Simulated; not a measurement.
# K2Ga3: a trial structure relaxed, part 2 of 2

Where does K2Ga3 go from the start given, structure listed in a database for this formula (I4/mmm, No. 139)?

DFT PBE, scalar-relativistic, plane waves, PAW. The steps go on from the part before.

## Step 3: Full relaxation

input.yaml reads:

```yaml
crystal:
  lattice:
    - [-3.0465356094, 3.0465356094, 7.3443691141]
    - [3.0465356094, -3.0465356094, 7.3443691141]
    - [3.0465356094, 3.0465356094, -7.3443691141]
  atoms:
    - { symbol: K, position: [0.39056346, 0.39056346, 0.0] }
    - { symbol: K, position: [0.75, 0.25, 0.5] }
    - { symbol: K, position: [0.60943654, 0.60943654, 0.0] }
    - { symbol: K, position: [0.25, 0.75, 0.5] }
    - { symbol: Ga, position: [0.29446598, 0.0, 0.29446598] }
    - { symbol: Ga, position: [0.13855778, 0.13855778, 0.0] }
    - { symbol: Ga, position: [0.0, 0.29446598, 0.29446598] }
    - { symbol: Ga, position: [0.70553402, 0.0, 0.70553402] }
    - { symbol: Ga, position: [0.86144222, 0.86144222, 0.0] }
    - { symbol: Ga, position: [0.0, 0.70553402, 0.70553402] }
basis:
  ecutwfc: 420
kpoints:
  mp_grid: { grid: [8, 8, 8] }
hamiltonian:
  xc: pbe
scf:
  occupations: { method: gaussian, width: 0.02 }
output:
  forces: true
  stress: true
  eigenvalues: true
relax:
  adjacent_minimum: "off"
  f_tol: 0.01
  max_steps: 80
  cell: { stress_tol: 0.05 }
```

Run with:

```console
$ dft run input.yaml --threads 1 --pin off --max-ram 2560MiB --backend cpu --events-out ev --progress --plain --runs-dir out
```

The log of the run:

```text
Warning: RAYON_NUM_THREADS=1 ignored (pool sized by the plan → 1); use --threads N
Engine: dft, aarch64-unknown-linux-gnu
Pseudopotentials: kind: paw
Pseudopotential: K, paw, valence charge 9, recommended cutoff 420 eV (normal), K.paw
Pseudopotential: Ga, paw, valence charge 13, recommended cutoff 420 eV (normal), Ga.paw
Functional definition: PBE
  parameter kappa = 0.804
  parameter beta = 0.06672455060314922
  exchange = pbe_x(kappa = kappa, mu = beta*pi^2/3)
  correlation = pbe_c(beta = beta)
Crystal: 10 atoms, lattice volume = 272.663 Å³
Basis set: ecut = 420 eV, 5329 PW (Γ), exchange–correlation on 120×120×120 points (8 copies of the dense FFT grid, shifted against one another)
Bands: 69, of which v1, the nominal top of the filled ones, is band 57 counted from 1 (56 counted from 0)
Symmetry: 16 space group operations
Space group: I4/mmm (ITA 139), of the structure as read, at distance tolerance 6.5e-5 Å
k-points: 59 of 512
Non-local potential: K, projectors of the file, l = 0: 3, l = 1: 2, l = 2: 2
Non-local potential: Ga, projectors of the file, l = 0: 2, l = 1: 2, l = 2: 3, l = 3: 1
PAW form: soft (Blöchl's): semilocal exchange-correlation on the pseudo side does not see the compensation charge
PAW one-centre angular grid: K, 110 points (default); XC on 64 Gauss nodes
PAW one-centre angular grid: Ga, 590 points (default); XC on 64 Gauss nodes
Initial density: superposition of atomic densities (neutral atoms: chi_scale 0, normalization atom), corrected by the library's trained network
Initial wavefunctions: pseudopotential atomic-orbital guess
Functional: x = pbe(κ = 0.804, μ = 0.2195149727645171), c = pbe(β = 0.06672455060314922)
SCF iter   1: F=—  HF=-28850.817642 eV  |F-HF|=—  |Δ(HF+E_count)|=         —  Δρ=1.80e-3  dr2=3.28e-2  ethr=1.77e-3  ⟨swp⟩=7.5  Hψ=17215  notcnv=0  defer=25
preconditioner: auto → Resta (q_TF=auto, 2.359 Å⁻¹)  ε∞=3.4  [insulator: Δε(μ)=0.346 eV  Ē_g=15.019 eV  σ=0.020 eV  W_gap=1.00  n_scr=68 (ndim 8)  ℏωp=23.2 eV  f_vac=0.024  D(μ)=0.00/eV (n_scr^D=0)  ε∞_Penn≈3.4]
SCF iter   2: F=—  HF=-28850.807032 eV  |F-HF|=—  |Δ(HF+E_count)|=   1.06e-2  Δρ=9.14e-4  dr2=6.33e-3  ethr=2.87e-5  ⟨swp⟩=2.5  Hψ=7444  notcnv=0  defer=332
SCF iter   3: F=—  HF=-28850.806475 eV  |F-HF|=—  |Δ(HF+E_count)|=   5.57e-4  Δρ=5.19e-4  dr2=7.36e-4  ethr=5.55e-6  ⟨swp⟩=2.0  Hψ=6897  notcnv=0  defer=332
SCF iter   4: F=—  HF=-28850.806170 eV  |F-HF|=—  |Δ(HF+E_count)|=   3.05e-4  Δρ=1.80e-4  dr2=1.64e-4  ethr=6.45e-7  ⟨swp⟩=2.0  Hψ=6454  notcnv=0  defer=332
SCF iter   5: F=—  HF=-28850.806193 eV  |F-HF|=—  |Δ(HF+E_count)|=   2.29e-5  Δρ=5.35e-5  dr2=9.03e-6  ethr=1.43e-7  ⟨swp⟩=2.0  Hψ=6866  notcnv=0  defer=332
SCF iter   6: F=—  HF=-28850.805951 eV  |F-HF|=—  |Δ(HF+E_count)|=   2.42e-4  Δρ=1.54e-5  dr2=6.30e-7  ethr=7.92e-9  ⟨swp⟩=2.0  Hψ=6866  notcnv=0  defer=332
SCF iter   7: F=—  HF=-28850.805951 eV  |F-HF|=—  |Δ(HF+E_count)|=   6.97e-7  Δρ=5.90e-6  dr2=7.41e-8  ethr=8.77e-11  ⟨swp⟩=10.5  Hψ=19800  notcnv=0
SCF iter   8: F=-28850.805951 eV  HF=-28850.805951 eV  |F-HF|=1.92e-8  |Δ(HF+E_count)|=   2.61e-8  Δρ=2.38e-6  dr2=1.26e-8  ethr=6.50e-11  ⟨swp⟩=4.0  Hψ=13580  notcnv=0
SCF 1 converged in 8 iterations: F = -28850.805951 eV  dr2 = 1.26e-8
relax step   1: F+E_penalty+E_count = -28850.80595131 eV  Δ(F+E_penalty+E_count) = +0.000e0 eV  max|allowed force component| = 2.896e-1 eV/Å  Δτ_max = 0.0000 Å  P = +1.474 GPa  Ω = 272.663 Å³  (8 SCF iters, dr2 threshold 1.00e-7 eV, accepted)
Crystal: 10 atoms, lattice volume = 279.920 Å³
Basis set: ecut = 420 eV, 5481 PW (Γ), exchange–correlation on 120×120×120 points (8 copies of the dense FFT grid, shifted against one another)
Initial density: handed on by an earlier stage of this run
Initial wavefunctions: those handed on with the density
iter 1 solved again at ethr=8.85e-6 eV; its pass at ethr=3.10e-3 eV (dr2=1.01e-2 eV) is discarded
SCF iter   1: F=—  HF=-28850.862146 eV  |F-HF|=—  |Δ(HF+E_count)|=         —  Δρ=1.58e-3  dr2=1.03e-2  ethr=8.85e-6  ⟨swp⟩=3.5  Hψ=19121  notcnv=0  defer=2
preconditioner: auto → Resta (q_TF=auto, 2.349 Å⁻¹)  ε∞=3.3  [insulator: Δε(μ)=0.301 eV  Ē_g=14.998 eV  σ=0.020 eV  W_gap=1.00  n_scr=68 (ndim 8)  ℏωp=22.9 eV  f_vac=0.027  D(μ)=0.00/eV (n_scr^D=0)  ε∞_Penn≈3.3]
SCF iter   2: F=—  HF=-28850.859835 eV  |F-HF|=—  |Δ(HF+E_count)|=   2.31e-3  Δρ=7.50e-4  dr2=1.38e-3  ethr=8.85e-6  ⟨swp⟩=3.7  Hψ=7479  notcnv=0
SCF iter   3: F=—  HF=-28850.859589 eV  |F-HF|=—  |Δ(HF+E_count)|=   2.46e-4  Δρ=3.01e-4  dr2=2.04e-4  ethr=1.21e-6  ⟨swp⟩=2.0  Hψ=6780  notcnv=0
SCF iter   4: F=—  HF=-28850.859299 eV  |F-HF|=—  |Δ(HF+E_count)|=   2.90e-4  Δρ=1.08e-4  dr2=3.52e-5  ethr=1.79e-7  ⟨swp⟩=2.0  Hψ=6723  notcnv=0
SCF iter   5: F=—  HF=-28850.859306 eV  |F-HF|=—  |Δ(HF+E_count)|=   7.43e-6  Δρ=2.82e-5  dr2=3.02e-6  ethr=3.09e-8  ⟨swp⟩=2.0  Hψ=6241  notcnv=0
SCF iter   6: F=-28850.859308 eV  HF=-28850.859308 eV  |F-HF|=1.36e-8  |Δ(HF+E_count)|=   1.67e-6  Δρ=6.43e-6  dr2=1.52e-7  ethr=8.77e-10  ⟨swp⟩=8.9  Hψ=19858  notcnv=0
SCF 2 converged in 6 iterations: F = -28850.859308 eV  dr2 = 1.52e-7
relax step   2: F+E_penalty+E_count = -28850.85930804 eV  Δ(F+E_penalty+E_count) = -5.336e-2 eV  max|allowed force component| = 2.077e-2 eV/Å  Δτ_max = 0.0299 Å  P = +0.526 GPa  Ω = 279.920 Å³  energy of the carried Pulay correction = -8.990e-4 eV  (6 SCF iters, dr2 threshold 1.00e-6 eV, accepted)
Crystal: 10 atoms, lattice volume = 286.082 Å³
Basis set: ecut = 420 eV, 5625 PW (Γ), exchange–correlation on 120×120×120 points (8 copies of the dense FFT grid, shifted against one another)
iter 1 solved again at ethr=2.54e-6 eV; its pass at ethr=3.10e-3 eV (dr2=2.90e-3 eV) is discarded
SCF iter   1: F=—  HF=-28850.869494 eV  |F-HF|=—  |Δ(HF+E_count)|=         —  Δρ=9.57e-4  dr2=2.93e-3  ethr=2.54e-6  ⟨swp⟩=3.6  Hψ=19803  notcnv=0
preconditioner: auto → Resta (q_TF=auto, 2.340 Å⁻¹)  ε∞=3.3  [insulator: Δε(μ)=0.255 eV  Ē_g=14.956 eV  σ=0.020 eV  W_gap=1.00  n_scr=76 (ndim 8)  ℏωp=22.6 eV  f_vac=0.029  D(μ)=0.00/eV (n_scr^D=0)  ε∞_Penn≈3.3]
SCF iter   2: F=—  HF=-28850.868857 eV  |F-HF|=—  |Δ(HF+E_count)|=   6.37e-4  Δρ=4.83e-4  dr2=4.70e-4  ethr=2.54e-6  ⟨swp⟩=2.0  Hψ=6595  notcnv=0
SCF iter   3: F=—  HF=-28850.868536 eV  |F-HF|=—  |Δ(HF+E_count)|=   3.22e-4  Δρ=1.93e-4  dr2=1.01e-4  ethr=4.12e-7  ⟨swp⟩=2.0  Hψ=6624  notcnv=0
SCF iter   4: F=—  HF=-28850.868517 eV  |F-HF|=—  |Δ(HF+E_count)|=   1.86e-5  Δρ=5.69e-5  dr2=1.25e-5  ethr=8.82e-8  ⟨swp⟩=2.0  Hψ=6594  notcnv=0
SCF iter   5: F=—  HF=-28850.868522 eV  |F-HF|=—  |Δ(HF+E_count)|=   5.04e-6  Δρ=1.26e-5  dr2=9.43e-7  ethr=1.09e-8  ⟨swp⟩=3.0  Hψ=7198  notcnv=0
SCF iter   6: F=-28850.868522 eV  HF=-28850.868522 eV  |F-HF|=1.56e-8  |Δ(HF+E_count)|=   4.82e-7  Δρ=3.06e-6  dr2=3.75e-8  ethr=8.10e-10  ⟨swp⟩=8.8  Hψ=18902  notcnv=0
SCF 3 converged in 6 iterations: F = -28850.868522 eV  dr2 = 3.75e-8
relax step   3: F+E_penalty+E_count = -28850.86852241 eV  Δ(F+E_penalty+E_count) = -9.214e-3 eV  max|allowed force component| = 4.006e-2 eV/Å  Δτ_max = 0.0185 Å  P = +0.012 GPa  Ω = 286.082 Å³  energy of the carried Pulay correction = -1.644e-3 eV  (6 SCF iters, dr2 threshold 9.23e-7 eV, accepted)
[... 9 lines left out ...]
relax step   4: F+E_penalty+E_count = -28850.86896804 eV  Δ(F+E_penalty+E_count) = -4.456e-4 eV  max|allowed force component| = 7.868e-3 eV/Å  Δτ_max = 0.0059 Å  P = -0.007 GPa  Ω = 286.274 Å³  energy of the carried Pulay correction = -1.667e-3 eV  (5 SCF iters, dr2 threshold 1.00e-7 eV, accepted)
Initial wavefunctions: pseudopotential atomic-orbital guess (no wavefunctions were taken with the density)
iter 1 solved again at ethr=3.05e-7 eV; its pass at ethr=3.10e-3 eV (dr2=3.48e-4 eV) is discarded
SCF iter   1: F=—  HF=-28850.852555 eV  |F-HF|=—  |Δ(HF+E_count)|=         —  Δρ=5.43e-4  dr2=4.14e-5  ethr=3.05e-7  ⟨swp⟩=3.3  Hψ=25451  notcnv=0
preconditioner: auto → Resta (q_TF=auto, 2.340 Å⁻¹)  ε∞=3.3  [insulator: Δε(μ)=0.296 eV  Ē_g=14.931 eV  σ=0.020 eV  W_gap=1.00  n_scr=76 (ndim 8)  ℏωp=22.6 eV  f_vac=0.025  D(μ)=0.00/eV (n_scr^D=0)  ε∞_Penn≈3.3]
SCF iter   2: F=—  HF=-28850.866286 eV  |F-HF|=—  |Δ(HF+E_count)|=   1.37e-2  Δρ=2.75e-4  dr2=7.53e-6  ethr=3.64e-8  ⟨swp⟩=2.0  Hψ=7198  notcnv=0
SCF iter   3: F=—  HF=-28850.869750 eV  |F-HF|=—  |Δ(HF+E_count)|=   3.46e-3  Δρ=1.16e-4  dr2=2.86e-6  ethr=6.61e-9  ⟨swp⟩=2.0  Hψ=7197  notcnv=0
SCF iter   4: F=—  HF=-28850.870524 eV  |F-HF|=—  |Δ(HF+E_count)|=   7.73e-4  Δρ=7.50e-6  dr2=1.18e-7  ethr=2.51e-9  ⟨swp⟩=2.0  Hψ=7196  notcnv=0
SCF iter   5: F=—  HF=-28850.870524 eV  |F-HF|=—  |Δ(HF+E_count)|=   1.23e-7  Δρ=3.96e-6  dr2=5.70e-8  ethr=1.04e-10  ⟨swp⟩=2.0  Hψ=6628  notcnv=0
SCF iter   6: F=—  HF=-28850.870524 eV  |F-HF|=—  |Δ(HF+E_count)|=   3.73e-7  Δρ=1.24e-6  dr2=9.86e-9  ethr=5.00e-11  ⟨swp⟩=2.0  Hψ=6561  notcnv=0
SCF iter   7: F=—  HF=-28850.870524 eV  |F-HF|=—  |Δ(HF+E_count)|=   2.42e-8  Δρ=2.56e-7  dr2=1.69e-10  ethr=8.65e-12  ⟨swp⟩=2.0  Hψ=7034  notcnv=0
SCF iter   8: F=-28850.870524 eV  HF=-28850.870524 eV  |F-HF|=5.46e-11  |Δ(HF+E_count)|=  4.73e-11  Δρ=1.15e-7  dr2=3.55e-11  ethr=1.00e-12  ⟨swp⟩=4.3  Hψ=14418  notcnv=0
SCF 5 converged in 8 iterations: F = -28850.870524 eV  dr2 = 3.55e-11
relax step   5: F+E_penalty+E_count = -28850.87052425 eV  Δ(F+E_penalty+E_count) = -1.556e-3 eV  max|allowed force component| = 7.705e-3 eV/Å  Δτ_max = 0.0000 Å  P = -0.009 GPa  Ω = 286.274 Å³  stress off target by 1.07e-2 GPa  SCF on the basis re-selected at this cell (its energy is not comparable with the rows above)  (8 SCF iters)
basis re-selected at this cell: Δ(F+E_penalty+E_count) = -1.556e-3 eV, ΔP = -0.003 GPa vs the last step (what re-selecting the basis moved, of the pressure what is left beyond the Pulay correction that the steps carried, after the strain that the cell walked since its last selection, with what the two solves' SCF thresholds leave and, on support functions, any second-order correction that the steps lacked; it is no measure of the basis error at this ecutwfc). This SCF's stress stands 1.07e-2 GPa from its target on what of the cell is left free (relax.cell.stress_tol is 5.00e-2 GPa) and its largest allowed force component is 7.70e-3 eV/Å (relax.f_tol is 1.00e-2 eV/Å): within both
SCF converged after 8 iterations
Free energy (F): -28850.870524 eV
Harris-Foulkes:  -28850.870524 eV  (|F-HF|=5.46e-11)
Internal energy: -28850.870524 eV  (E = F + TS)
E sigma→0 (E₀):  -28850.870524 eV
Fermi energy:    6.197860 eV
--- Per-component energies (eV) ---
  E_band       = -870.373125
  E_kinetic    = 1706.047889
  E_local      = -17147.054144  (includes V_loc(G=0)·N_el)
  E_nonlocal   = 2585.846775
  E_hartree    = 7774.812638
  E_xc         = -954.841671
  E_vxc        = -1006.333396  (∫ρ·V_xc dr)
  E_paw        = -15045.830995  (= ΣΔE_a)
  E_vpaw       = -2558.504415  (= ΣTr[D̂ρ^β])
  E_aug_tail   = -0.000714  (compensation charges beyond the density's cutoff)
  E_ewald      = -7769.850301
  E_smearing   = -0.000000  (= −TS)
  E_closure    = 0.000000  (closes the sum)
  Σ components = -28850.870524   (vs F -28850.870524, Δ=0.00e0)
--- Forces (eV/Å), atoms counted from 1 ---
  atom   1  K      0.00000000     0.00000000     0.00481121
  atom   2  K      0.00000000     0.00000000     0.00000000
  atom   3  K      0.00000000     0.00000000    -0.00481121
  atom   4  K      0.00000000     0.00000000     0.00000000
  atom   5  Ga    -0.00000000     0.00238795     0.00000000
  atom   6  Ga     0.00000000     0.00000000    -0.00770457
  atom   7  Ga     0.00238795     0.00000000    -0.00000000
  atom   8  Ga    -0.00000000    -0.00238795     0.00000000
  atom   9  Ga     0.00000000    -0.00000000     0.00770457
  atom  10  Ga    -0.00238795     0.00000000     0.00000000
  max |Σ_I F_I| component: 6.94e-18 eV/Å
--- Stress (GPa, compression-positive) ---
       -0.008424       0.000000       0.000000
        0.000000      -0.008424      -0.000000
       -0.000000       0.000000      -0.010650
  P = ⅓ Tr σ = -0.0092 GPa (-0.092 kbar)
--- Band table (eV; the first three rows and the last of 59) ---
  k-point 0: bands = ["-25.5927", "-25.5409", "-25.3691", "-25.3644", "-9.3407", "-9.1140", "-9.1140", "-9.1071", "-9.1071", "-8.9763", "-8.8772", "-8.8752", "-8.8586", "-8.8586", "-8.8382", "-8.8382", "-8.8381", "-8.7027", "-8.6829", "-8.6788", "-8.6788", "-8.6149", "-8.5812", "-8.5747", "-8.5747", "-8.5660", "-8.5186", "-8.4841", "-8.4841", "-8.4442", "-8.4216", "-8.4216", "-8.3950", "-8.3305", "-8.3305", "-8.2787", "-8.2764", "-8.2676", "-8.2455", "-8.2356", "-8.2248", "-8.2248", "-8.2191", "-8.2093", "-8.1779", "-8.1779", "-3.3347", "0.3123", "0.8988", "1.2295", "1.2295", "1.6975", "3.0488", "5.3198", "5.4886", "5.4886", "5.8321", "6.5508", "7.4965", "7.4965", "8.2330", "8.4460", "8.4997", "8.4997", "9.2637", "9.4174", "9.6314", "9.6314", "10.2459"]
  k-point 1: bands = ["-25.5924", "-25.5409", "-25.3689", "-25.3649", "-9.3437", "-9.1177", "-9.1121", "-9.1068", "-9.0960", "-8.9866", "-8.8730", "-8.8588", "-8.8581", "-8.8517", "-8.8495", "-8.8379", "-8.8346", "-8.7286", "-8.6959", "-8.6776", "-8.6395", "-8.6113", "-8.5960", "-8.5905", "-8.5761", "-8.5661", "-8.4984", "-8.4825", "-8.4823", "-8.4437", "-8.4251", "-8.4192", "-8.3968", "-8.3532", "-8.3140", "-8.2787", "-8.2721", "-8.2676", "-8.2440", "-8.2395", "-8.2292", "-8.2236", "-8.2189", "-8.2092", "-8.1822", "-8.1816", "-3.2639", "0.2794", "0.3366", "0.6668", "2.0666", "2.0797", "3.4231", "5.0032", "5.1212", "5.3782", "5.8052", "7.0767", "7.5446", "7.5787", "7.8789", "8.4591", "8.4856", "8.8055", "9.3615", "9.3789", "9.4636", "9.6720", "10.3101"]
  k-point 2: bands = ["-25.5914", "-25.5409", "-25.3686", "-25.3662", "-9.3516", "-9.1264", "-9.1064", "-9.1034", "-9.0688", "-9.0102", "-8.8773", "-8.8646", "-8.8572", "-8.8371", "-8.8366", "-8.8274", "-8.8138", "-8.7694", "-8.6820", "-8.6793", "-8.6265", "-8.6186", "-8.5988", "-8.5977", "-8.5787", "-8.5677", "-8.4824", "-8.4751", "-8.4709", "-8.4427", "-8.4337", "-8.4125", "-8.4020", "-8.4012", "-8.2854", "-8.2788", "-8.2743", "-8.2677", "-8.2611", "-8.2392", "-8.2219", "-8.2184", "-8.2183", "-8.2104", "-8.1925", "-8.1916", "-3.0762", "-0.2606", "-0.0205", "0.3902", "2.4439", "3.2490", "4.2542", "4.6349", "4.6418", "4.7690", "6.0255", "6.8997", "7.8218", "7.8983", "8.2427", "8.3289", "8.6468", "8.8861", "9.0114", "9.0556", "9.6906", "9.8238", "9.8546"]
  k-point 58: bands = ["-25.5902", "-25.5443", "-25.3683", "-25.3644", "-9.3480", "-9.1514", "-9.1514", "-9.0610", "-9.0610", "-8.9281", "-8.8880", "-8.8739", "-8.8739", "-8.8728", "-8.8694", "-8.8304", "-8.8304", "-8.7050", "-8.6829", "-8.6794", "-8.6794", "-8.6117", "-8.5827", "-8.5756", "-8.5756", "-8.5660", "-8.5184", "-8.4840", "-8.4840", "-8.4531", "-8.4219", "-8.4219", "-8.3950", "-8.3306", "-8.3306", "-8.2782", "-8.2680", "-8.2665", "-8.2490", "-8.2338", "-8.2226", "-8.2226", "-8.2210", "-8.2093", "-8.1797", "-8.1797", "-3.2889", "0.0520", "0.8575", "1.2337", "1.2337", "1.7349", "3.7748", "5.0987", "5.6219", "5.6219", "5.8858", "6.8819", "7.0738", "7.1836", "7.1836", "7.9383", "8.0196", "8.0196", "8.6563", "9.7665", "10.0603", "10.5551", "10.5551"]
--- Relaxed structure (4 steps of the walk, 4 accepted, 1 SCFs on fresh bases) ---
  F+E_penalty+E_count = -28850.87052425 eV   max|allowed force component| = 7.705e-3 eV/Å   (the final SCF, on the basis selected at the relaxed cell)
  cell:  # Å, volume = 286.2735 Å³
    - [-3.097299345690485, 3.097299345690485, 7.460274548557957]
    - [3.097299345690485, -3.097299345690485, 7.460274548557957]
    - [3.097299345690485, 3.097299345690485, -7.460274548557957]
  atoms:
    - { symbol: K, position: [0.3901369201524777, 0.3901369201524777, 1.0676410633181792e-20] }
    - { symbol: K, position: [0.7500000000000001, 0.24999999999999997, 0.5000000000000001] }
    - { symbol: K, position: [0.6098630798475221, 0.6098630798475221, 1.06764106331818e-20] }
    - { symbol: K, position: [0.24999999999999997, 0.7500000000000001, 0.5000000000000001] }
    - { symbol: Ga, position: [0.2946298884676557, 8.501535352546354e-20, 0.2946298884676557] }
    - { symbol: Ga, position: [0.13973398808123058, 0.13973398808123058, 1.0676410633181787e-20] }
    - { symbol: Ga, position: [1.0280937124743308e-19, 0.2946298884676557, 0.2946298884676557] }
    - { symbol: Ga, position: [0.7053701115323442, 8.501535352546352e-20, 0.7053701115323442] }
    - { symbol: Ga, position: [0.8602660119187694, 0.8602660119187694, 1.0676410633181815e-20] }
    - { symbol: Ga, position: [1.0280937124743306e-19, 0.7053701115323442, 0.7053701115323442] }
```

Wall time 8.6 min (1 thread of Arm Neoverse V1, shared host); peak memory 1.1 GiB.

Step by step:

| step | energy from step 1 (eV/cell) | largest force component (eV/Å) | pressure (GPa) | volume (Å³) |
| --- | --- | --- | --- | --- |
| 1 | 0.0000 | 0.2896 | 1.47 | 272.66 |
| 2 | -0.0534 | 0.0208 | 0.53 | 279.92 |
| 3 | -0.0626 | 0.0401 | 0.01 | 286.08 |
| 4 | -0.0630 | 0.0079 | -0.01 | 286.27 |
| 5 | -0.0646 | 0.0077 | -0.01 | 286.27 |

Step 1 is the start. Step 5 repeats the geometry before it on a plane-wave basis chosen anew for that cell, so its energy need not be comparable with the rows above.

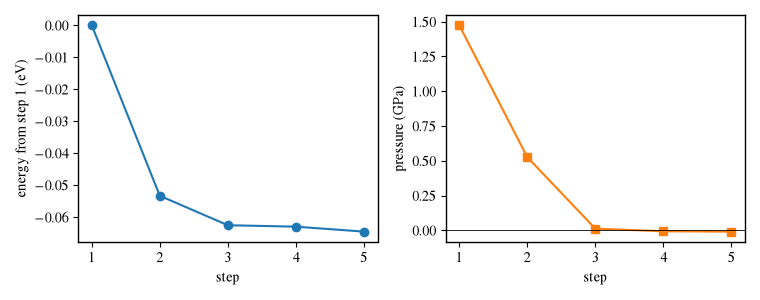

Energy and pressure along the relaxation.

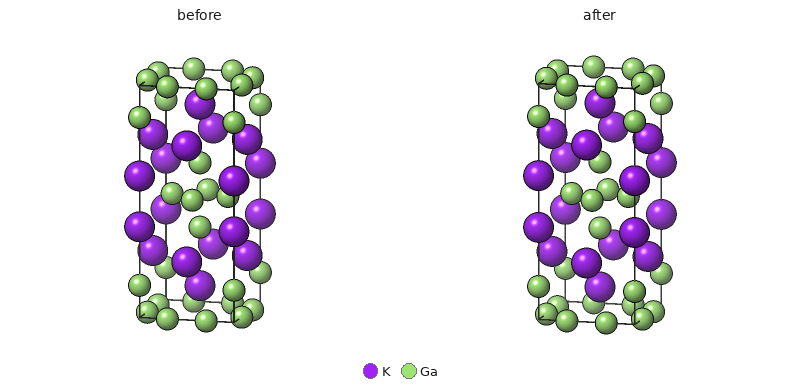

The structure before (left) and after (right) the relaxation, drawn at the same scale.

Lengths and angles in the start's conventional setting:

|  | before | after | change |
| --- | --- | --- | --- |
| a (Å) | 6.093 | 6.195 | +1.7 % |
| b (Å) | 6.093 | 6.195 | +1.7 % |
| c (Å) | 14.689 | 14.921 | +1.6 % |
| volume (Å³/atom) | 27.27 | 28.63 | +5.0 % |
| shortest distance (Å) | 2.505 | 2.544 | +1.6 % |
| space group (0.01 Å) | I4/mmm | I4/mmm | same |

The run keeps the 16 symmetry operations of the start, so it could not have lowered the symmetry.

## Step 4: Results

This closing draws on all 2 parts. Changes of volume or cell count from the first structure of part 1.

Formation energies count from the elements, computed with the same settings in runs not shown here.

| quantity | value |
| --- | --- |
| cell (conventional) | a = 6.195 Å, b = 6.195 Å, c = 14.921 Å, α = 90.00°, β = 90.00°, γ = 90.00° |
| space group | I4/mmm (No. 139) |
| volume | 28.63 Å³/atom |
| gap on the mesh | 0.30 eV |
| formation energy from the elements | -0.161 eV/atom |

What this shows: The space group stayed I4/mmm, and from the first guess the volume went from 27.27 to 28.63 Å³/atom. With -0.16 eV/atom it lies under the elements, which doesn't yet make it stable against other compounds of them.

The gaps are Kohn-Sham values of a semilocal functional, not quasiparticle or optical gaps. Such gaps usually fall short of the measured ones.
